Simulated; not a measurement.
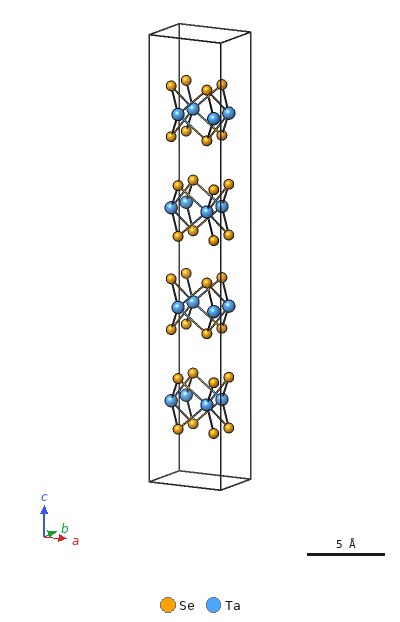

The input geometry (ball-and-stick view of the 2 × 2 repeat of the cell, with the vacuum cut short, seen slightly off an axis).

**Run report: TaSe2, single-point calculation (part 1 of 2)**

The run: single-point calculation of TaSe2 (slab, 12 atoms in the cell). Method and program: DFT LDA, scalar-relativistic, plane waves, PAW, no spin polarisation.

The structure derives from a Materials Project entry. It belongs to a series of runs on one base structure; here: (0 0 1) slab cut from the bulk. Figures and captions count atoms from 1; the log counts them from 0 in places.

### The program's output
```
Engine: dft, x86_64-unknown-linux-gnu
Pseudopotentials: kind: paw
Pseudopotential: Se, paw, valence charge 16, recommended cutoff 420 eV (normal), Se.paw
Pseudopotential: Ta, paw, valence charge 13, recommended cutoff 420 eV (normal), Ta.paw
Functional definition: SPW92
  exchange = slater_x
  correlation = pw_c
Crystal: 12 atoms, lattice volume = 371.082 Å³
Basis set: ecut = 420 eV, 7301 PW (Γ)
Bands: 108, of which v1, the nominal top of the filled ones, is band 90 counted from 1 (89 counted from 0)
Symmetry: 6 space group operations
k-points: 19 of 144 (time reversal used)
Non-local potential: Se, projectors of the file, l = 0: 2, l = 1: 2, l = 2: 3, l = 3: 1
Non-local potential: Ta, projectors of the file, l = 0: 3, l = 1: 2, l = 2: 2, l = 3: 1
PAW form: soft (Blöchl's): semilocal exchange-correlation on the pseudo side does not see the compensation charge
PAW frozen core: Se, regenerated for the run's functional, and the local potential with it (the file was generated under x = pbe(κ = 0.804, μ = 0.2195149727645171), c = pbe(β = 0.06672455060314922))
PAW frozen core: Ta, regenerated for the run's functional, and the local potential with it (the file was generated under x = pbe(κ = 0.804, μ = 0.2195149727645171), c = pbe(β = 0.06672455060314922))
PAW one-centre angular grid: Se, 590 points (default); XC on 64 Gauss nodes
PAW one-centre angular grid: Ta, 590 points (default); XC on 64 Gauss nodes
Initial density: superposition of atomic densities (neutral atoms: chi_scale 0, normalization atom), corrected by the library's trained network
Initial wavefunctions: pseudopotential atomic-orbital guess
Functional: x = slater, c = lda
SCF iter   1: F=—  HF=-81806.420037 eV  |F-HF|=—  |Δ(HF+E_count)|=         —  Δρ=5.24e-3  dr2=1.26e0  ethr=1.77e-3  p=0.000 e·Å  D=1.47e-13 V/Å  ΔV_dip=-0.00 eV  dr2_dipole=8.24e-7  V_vac-E_F(+/−)=5.20/5.20 eV  ⟨swp⟩=7.0  Hψ=7820  notcnv=0  defer=35
efield: sawtooth ramp at fractional position 0.9800 (placed from the atoms, in the widest stretch of the axis that holds none; the zero of the levels goes with the place), width 0.0400; the density the first Hamiltonian is built on has a dipole p = 0.000 e·Å; the dipole correction subtracts the counter field D = 1.47e-13 V/Å, which shifts the + side's vacuum level by -0.00 eV against the − side's; the planar-averaged density in the ramp window peaks in size at 7.3e-5 e/Å³
preconditioner: auto → LDOS  [metal: Δε(μ)=0.040 eV  Ē_g=8.503 eV  σ=0.100 eV  W_gap=0.22  n_scr=106 (ndim 8)  ℏωp=15.9 eV  f_vac=0.332  D(μ)=10.67/eV (n_scr^D=80)  β→1.0]
SCF iter   2: F=—  HF=-81806.408078 eV  |F-HF|=—  |Δ(HF+E_count)|=   1.20e-2  Δρ=1.10e-3  dr2=8.16e-3  ethr=6.99e-4  p=-0.000 e·Å  D=-1.20e-6 V/Å  ΔV_dip=0.00 eV  dr2_dipole=3.17e-7  V_vac-E_F(+/−)=5.73/5.73 eV  ⟨swp⟩=1.3  Hψ=2396  notcnv=0  defer=87
SCF iter   3: F=—  HF=-81806.404849 eV  |F-HF|=—  |Δ(HF+E_count)|=   3.23e-3  Δρ=5.47e-4  dr2=3.07e-3  ethr=4.54e-6  p=0.000 e·Å  D=2.53e-6 V/Å  ΔV_dip=-0.00 eV  dr2_dipole=3.99e-8  V_vac-E_F(+/−)=5.64/5.64 eV  ⟨swp⟩=3.0  Hψ=3959  notcnv=0  defer=87
SCF iter   4: F=—  HF=-81806.404063 eV  |F-HF|=—  |Δ(HF+E_count)|=   7.86e-4  Δρ=1.90e-4  dr2=1.39e-4  ethr=1.71e-6  p=-0.000 e·Å  D=-1.11e-6 V/Å  ΔV_dip=0.00 eV  dr2_dipole=8.45e-9  V_vac-E_F(+/−)=5.68/5.68 eV  ⟨swp⟩=2.0  Hψ=3510  notcnv=0  defer=87
SCF iter   5: F=—  HF=-81806.404076 eV  |F-HF|=—  |Δ(HF+E_count)|=   1.33e-5  Δρ=7.31e-5  dr2=1.60e-5  ethr=7.71e-8  p=-0.000 e·Å  D=-1.43e-7 V/Å  ΔV_dip=0.00 eV  dr2_dipole=4.48e-9  V_vac-E_F(+/−)=5.68/5.68 eV  ⟨swp⟩=2.3  Hψ=2958  notcnv=0  defer=87
SCF iter   6: F=—  HF=-81806.403767 eV  |F-HF|=—  |Δ(HF+E_count)|=   3.09e-4  Δρ=1.84e-5  dr2=1.81e-6  ethr=8.91e-9  p=0.000 e·Å  D=1.61e-8 V/Å  ΔV_dip=-0.00 eV  dr2_dipole=1.29e-10  V_vac-E_F(+/−)=5.68/5.68 eV  ⟨swp⟩=2.0  Hψ=2793  notcnv=0  defer=75
SCF iter   7: F=—  HF=-81806.403767 eV  |F-HF|=—  |Δ(HF+E_count)|=   6.80e-8  Δρ=4.96e-6  dr2=1.48e-7  ethr=1.00e-9  p=-0.000 e·Å  D=-3.02e-8 V/Å  ΔV_dip=0.00 eV  dr2_dipole=5.06e-11  V_vac-E_F(+/−)=5.68/5.68 eV  ⟨swp⟩=2.3  Hψ=3161  notcnv=0  defer=75
SCF iter   8: F=-81806.403767 eV  HF=-81806.403767 eV  |F-HF|=1.71e-8  |Δ(HF+E_count)|=   1.12e-8  Δρ=1.80e-6  dr2=2.32e-8  ethr=5.56e-11  p=0.000 e·Å  D=2.79e-8 V/Å  ΔV_dip=-0.00 eV  dr2_dipole=6.28e-13  V_vac-E_F(+/−)=5.68/5.68 eV  ⟨swp⟩=17.3  Hψ=16578  notcnv=0
SCF 1 converged in 8 iterations: F = -81806.403767 eV  dr2 = 2.32e-8
  greatest PAW one-centre occupation: 1.000 electrons in one spin orbital (limit 2), on the Ta atom at site 4 (counted from 0), in its partial waves of l = 0
WARN: The output density's exchange-correlation potential varies sharply where the density is thin. Do not read a vacuum level from v_tot or v_xc, or from such a field of the output density. On a cell that repeats whose density bears no net charge and no dipole along the vacuum's axis use v_es (v_loc + v_h of the components); under efield.dipole_correction with no amplitude use v_es + v_field, which holds any external_charges[].barrier, or the levels of the report's work_function block, which leave it out; under a non-zero efield.amplitude the vacuum is tilted and has no level; on a cell that repeats and bears such a dipole with no correction it is tilted too, and efield.dipole_correction with no amplitude gives each side of its ramp a level where efield: is served; in a cell that repeats whose density bears a net charge (total_charge, or a fill off its count) it is curved and has none; of a slab under crystal.periodic whose density bears no net charge use v_es, which has a level on each side, short of where the two are joined; of another it falls or rises all the way out and has none; of a slab beside external_charges read slab_vacuum_level instead, which it has where they leave it neutral. The grid or the basis barely resolves most such structure, and the values can differ between equally converged runs; as a rule a tighter scf.convergence.dr2_threshold does not remove it. Where the density itself ripples (under the LDA too) a higher basis.ecutwfc lessens it. The files hold the spikes' plane waves up to the density's cutoff. Files: v_tot_of_output_density and the like, and their columns of v_z.tsv (output.write_potential); v_xc_of_output_density and the like, and their columns of v_comp_z.tsv (output.write_potential_components). Measured: with its Gaussian average of σ = 0.25 Å subtracted twice, the exchange-correlation potential is over 0.1 eV at 350 of the grid points where the equally averaged density (valence and model cores) is under 1e-3 e/Å³, and 0.273 eV at the most among them, at an averaged density of 8.4e-5 e/Å³. The input density's (outcome.potential() and, of a run that writes arrays, v_tot and v_xc) is over 0.1 eV, so measured, at 350 points of its own thin density, 0.272 eV at the most. See output.write_potential in the manual, Limitations
SCF converged after 8 iterations
Free energy (F): -81806.403767 eV
Harris-Foulkes:  -81806.403767 eV  (|F-HF|=1.71e-8)
Internal energy: -81806.351563 eV  (E = F + TS)
E sigma→0 (E₀):  -81806.377665 eV
Entropy (-TS):   -0.052204 eV (-4.350 meV/atom)
Fermi energy:    5.990711 eV
Dipole field:    D = -0.000001 V/Å  (p = -0.000002 e·Å, saw-weighted, corrected)
Work function:   Φ+ = 5.6792 eV   Φ− = 5.6792 eV
Levels:          The Fermi level and band energies are counted from a zero that moves with the ramp; work functions are not
--- Per-component energies (eV) ---
  E_band       = -4418.935032
  E_kinetic    = 2431.751918
  E_local      = -220900.715859  (includes V_loc(G=0)·N_el)
  E_nonlocal   = -4632.512988
  E_hartree    = 109530.237894
  E_xc         = -1703.477455
  E_vxc        = -1613.772792  (∫ρ·V_xc dr)
  E_paw        = -47211.166715  (= ΣΔE_a)
  E_vpaw       = 1235.840037  (= ΣTr[D̂ρ^β])
  E_aug_tail   = -0.004236  (compensation charges beyond the density's cutoff)
  E_efield     = 0.000000  (sawtooth field / dipole correction)
  E_vefield    = 0.000000  (∫n·V_field dr)
  E_ewald      = 80660.761370
  E_core_change = 18.774509  (= ΣΔE_core)
  E_smearing   = -0.052204  (= −TS)
  E_closure    = 0.000000  (closes the sum)
  Σ components = -81806.403767   (vs F -81806.403767, Δ=0.00e0)
--- Forces (eV/Å), atoms counted from 1 ---
  atom   1  Se    -0.00000000    -0.00000000    -0.03758692
  atom   2  Ta    -0.00000000    -0.00000000     0.08433106
  atom   3  Se    -0.00000000    -0.00000000    -0.05125933
  atom   4  Se     0.00000000     0.00000000    -0.00584662
  atom   5  Ta     0.00000000     0.00000000     0.01822923
  atom   6  Se     0.00000000     0.00000000    -0.01152207
  atom   7  Se    -0.00000000    -0.00000000     0.01152148
  atom   8  Ta    -0.00000000    -0.00000000    -0.01822925
  atom   9  Se    -0.00000000    -0.00000000     0.00584724
  atom  10  Se     0.00000000     0.00000000     0.05125966
  atom  11  Ta     0.00000000     0.00000000    -0.08433117
  atom  12  Se     0.00000000     0.00000000     0.03758692
  max |Σ_I F_I| component: 2.43e-7 eV/Å
--- Stress (GPa, compression-positive) ---
        0.001229      -0.000000      -0.000000
       -0.000000       0.001229       0.000000
       -0.000000       0.000000       0.011175
  P = ⅓ Tr σ = 0.0045 GPa (0.045 kbar)
--- Band table (eV; the first three rows and the last of 19) ---
  k-point 0: bands = ["-61.8490", "-61.8490", "-61.8412", "-61.8412", "-41.3084", "-41.3084", "-41.3084", "-41.3084", "-41.3037", "-41.3037", "-41.3036", "-41.3036", "-41.2998", "-41.2998", "-41.2998", "-41.2998", "-41.2926", "-41.2926", "-41.2926", "-41.2926", "-41.2881", "-41.2881", "-41.2876", "-41.2876", "-41.2852", "-41.2852", "-41.2834", "-41.2834", "-41.2834", "-41.2834", "-41.2808", "-41.2806", "-41.2755", "-41.2755", "-41.2402", "-41.2402", "-41.2402", "-41.2402", "-41.2156", "-41.2156", "-41.2156", "-41.2156", "-41.2044", "-41.2044", "-28.3877", "-28.3877", "-28.3815", "-28.3815", "-28.2815", "-28.2815", "-28.2815", "-28.2815", "-28.2745", "-28.2745", "-28.2745", "-28.2745", "-8.4396", "-8.3563", "-8.2472", "-8.1637", "-7.2412", "-7.0806", "-6.9194", "-6.8097", "-0.2281", "0.0767", "0.4936", "0.8719", "3.3751", "3.9911", "4.0609", "4.0609", "4.0736", "4.0736", "4.0871", "4.0871", "4.0928", "4.0928", "4.7586", "5.1660", "5.1660", "5.2006", "5.2006", "5.2361", "5.2361", "5.2566", "5.2566", "5.5268", "6.3673", "6.8061", "7.1070", "7.2531", "9.3358", "9.3358", "9.3449", "9.3449", "9.3599", "9.3599", "9.3953", "9.3953", "9.4301", "9.4301", "9.4930", "9.4930", "9.5643", "9.5643", "9.6174", "9.6174"]
```

Time and hardware: the LDA single point behind this (12 atoms in its input) took 23 s on 4 threads of Intel Xeon Platinum 8259CL (Skylake/Cascade Lake), with a peak memory of 1.4 GiB. Command: `dft run input.yaml --threads 4 --pin off --max-ram 8192MiB --backend cpu --events-out ev --progress --plain --runs-dir out`. The host was shared with other jobs. The program was a development build.
